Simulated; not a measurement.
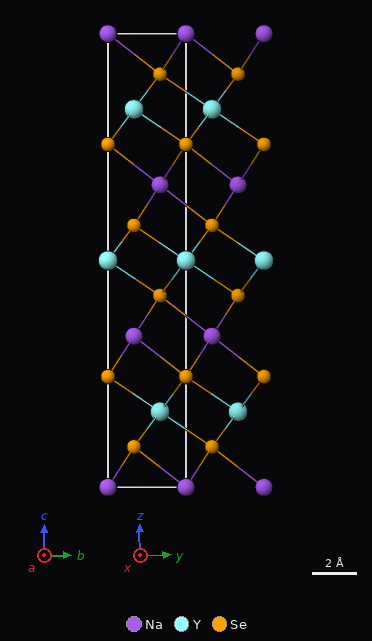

Energy scan for crystalline NaYSe2 (R-3m), in which the ratio of the cell's length along z to its lengths across, counted as 1 for the reference, is changed at fixed volume (a c/a path), with the atoms kept at their fractional coordinates. x, y and z are the Cartesian axes of the input. The picture shows the reference cell. The picture is a ball-and-stick view of the conventional cell (3 times the calculation's cell), repeated 2 × 2 × 1 with one cell outlined, seen along the a axis. Lengths and directions refer to the drawn axes.

These are results of an electronic-structure code, DFT PBE, scalar-relativistic, plane waves, PAW, not measurements. Settings: plane-wave cutoff 420 eV; k-point mesh 9 × 9 × 9; occupations gaussian; smearing width 0.05 eV; no spin polarisation. Energies (free energies at the smearing named) are counted from the cell as listed in its source, which wasn't relaxed.

Input file:
```yaml
crystal:
  lattice:
    - [2.0618573893, 1.1904139188, 6.92215922]
    - [-2.0618573893, 1.1904139188, 6.92215922]
    - [0.0, -2.3808278375, 6.92215922]
  atoms:
    - { symbol: Na, position: [0.0, 0.0, 0.0] }
    - { symbol: "Y", position: [0.5, 0.5, 0.5] }
    - { symbol: Se, position: [0.75596038, 0.75596038, 0.75596038] }
    - { symbol: Se, position: [0.24403962, 0.24403962, 0.24403962] }
basis:
  ecutwfc: 420
kpoints:
  mp_grid: { grid: [9, 9, 9] }
hamiltonian:
  xc: pbe
scf:
  occupations: { method: gaussian, width: 0.05 }
output:
  forces: true
  stress: true
  eigenvalues: true
```

Give the energy at each point (the relative ratio: 0.80, 0.85, 0.92, 0.96, 1.00, 1.05, 1.10, 1.20, 1.30).

```csv
axial ratio over its reference value,ΔE (meV/atom)
0.80,105.0
0.85,60.1
0.92,17.5
0.96,4.5
1.00,0.0
1.05,6.1
1.10,25.1
1.20,100.6
1.30,224.1
```

The lowest computed point lies at the relative ratio 1.00 (0.0 meV/atom). At the ends of the scan the energy is 105.0 meV/atom (0.80) and 224.1 meV/atom (1.30). The unrelaxed reference is under a pressure of 0.8 GPa. The distortion keeps the space group R-3m. At the relative ratio 1.30 the cell of the drawing goes a 4.124 → 3.778 Å, b 4.124 → 3.778 Å, c 20.766 → 24.736 Å.

The computed profile:

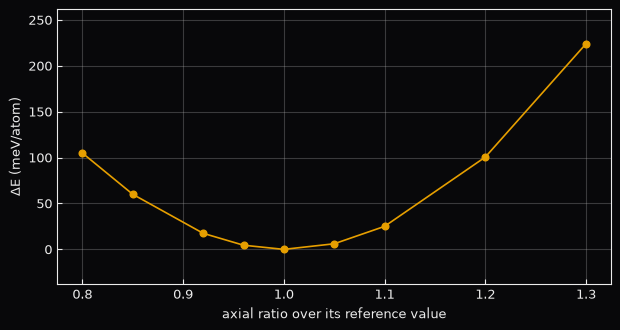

Cost: 9 of the runs behind this (PBE single point; inputs of 4 atoms) took 4 to 4.5 s of wall time each (median 4.2 s), on one thread (processor not recorded). The program was a development build.
